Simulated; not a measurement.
Start from this file.

Space group Fm-3m (No. 225). a = 5.867 Å, b = 5.867 Å, c = 5.867 Å, α = 90.00°, β = 90.00°, γ = 90.00°
```json
{"atom": "Ag", "site": "4b", "symmetry": "m-3m", "x": "0.5000", "y": "0.0000", "z": "0.0000"}
{"atom": "Br", "site": "4a", "symmetry": "m-3m", "x": "0.0000", "y": "0.0000", "z": "0.0000"}
```

> Summarise the structure in words.

It has the composition AgBr. The symmetry is that of Fm-3m (No. 225), on a face-centred cubic lattice. Prototype: rock salt (NaCl type). The cell holds 8 atoms (4 Ag, 4 Br), Z = 4. Ag is coordinated by six Br in an octahedral arrangement at 2.93 Å. The coordination shell of Br holds six Ag in an octahedral arrangement at 2.93 Å. The bonds build a three-dimensional framework.

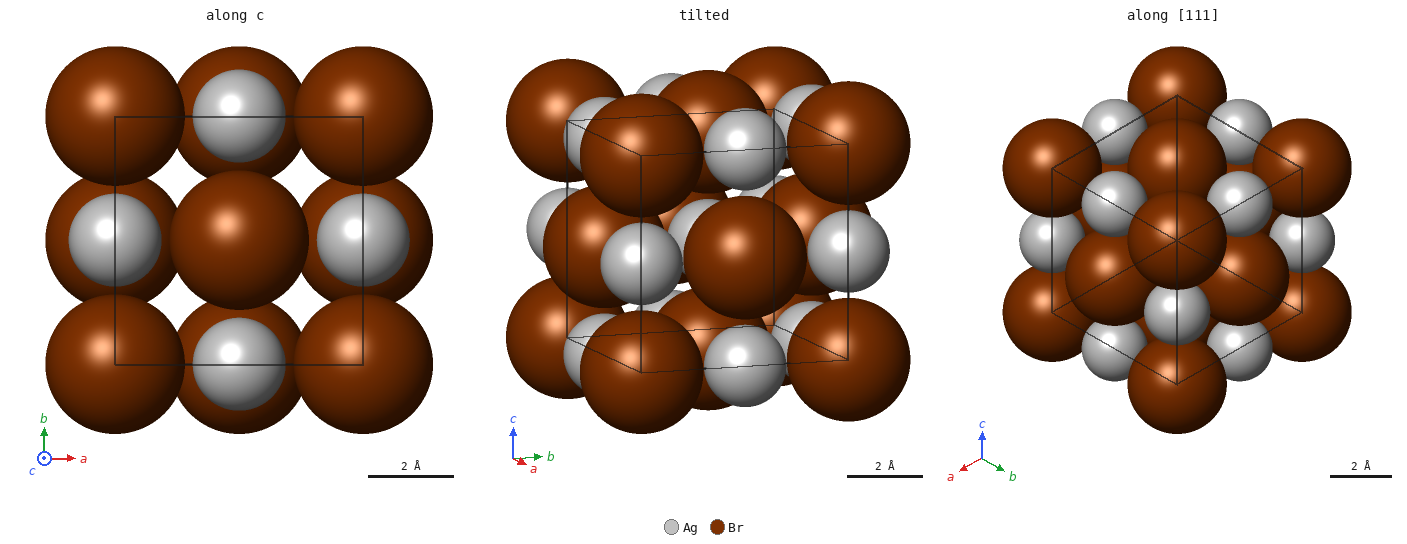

The image is a space-filling drawing of a crystal, viewed along the c axis, slightly off an axis and along [111]. Lines trace the edges of the conventional unit cell. Colours: silver light grey, bromine brown.

The structure was taken from a structure as deposited in the Crystallography Open Database. The cell was then strained or its atoms displaced on purpose. The program was used for an electronic-structure calculation on it.

Timing: the run behind this (2 atoms in its input) took 4.5 s of wall time on one thread of Arm Neoverse V1, with a peak memory of 0.42 GiB. Launch command: `dft run input.yaml --threads 1 --pin off --max-ram 2048MiB --backend cpu --events-out ev --progress --plain --runs-dir out`. The host was shared, and the program was a development build.
